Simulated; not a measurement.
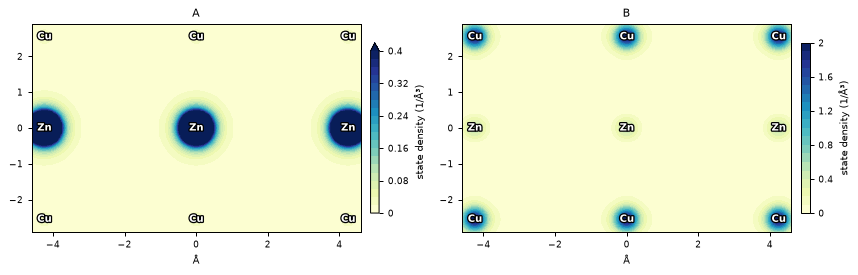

ZnCu: densities of the states in two energy windows, on the (101) plane of the conventional cell.

Space group Cmmm. The cell comes from a database of computed structures, not from a measurement.

The calculation used DFT PBE, scalar-relativistic, plane waves, PAW.

The plotted fields are those of the smooth pseudo-waves, so they aren't physical inside the PAW spheres.

The windows, about the Fermi level, are −10.2 to −6.8 eV and −6.8 to −3.4 eV. Which panel shows which?

Answer. Panel A: −10.2 to −6.8 eV, the lower third of the occupied valence band, mainly Zn 3d (90 %).
Panel B: −6.8 to −3.4 eV, the middle third of the occupied valence band, mainly Cu 3d (65 %), Cu 4s (10 %) and Zn 4s (10 %).
The characters are Löwdin shares on a minimal set of atomic orbitals.

Cost of the run: 15 s on 1 thread of Arm Neoverse N1 (shared host), peak memory 0.42 GiB.
